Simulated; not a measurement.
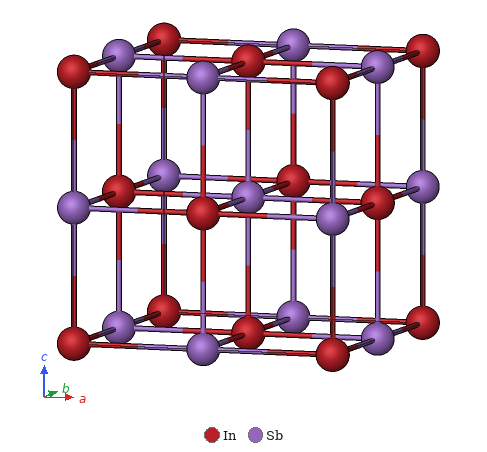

Structure drawing (ball-and-stick), viewed slightly off an axis. The frame is the conventional unit cell; atoms at its boundary are shown with their periodic copies. Cell: a = 6.184 Å, b = 6.184 Å, c = 6.184 Å, α = 90.00°, β = 90.00°, γ = 90.00°.

Notes on the structure:

It has the composition InSb. The atoms follow space group Fm-3m (No. 225); the Bravais lattice is face-centred cubic. It belongs to the family called rock salt (NaCl type). There are 8 atoms in the cell: 4 In, 4 Sb. Each In atom has six Sb in an octahedral arrangement at about 3.1 Å around it. Around each Sb lie six In in an octahedral arrangement at about 3.1 Å. The bonds build a three-dimensional framework.

The model was built from a structure listed in the Materials Project. The cell was then strained or its atoms displaced on purpose. The program was used for an electronic-structure calculation on it.

Timing: the PBE single point behind this (2 atoms in its input) needed 7.4 s (wall time) on one thread (processor not recorded). Command: `dft run input.yaml --threads 1 --pin off --max-ram 1331MiB --backend cpu --events-out ev --progress --plain --runs-dir out`. The program was a development build.
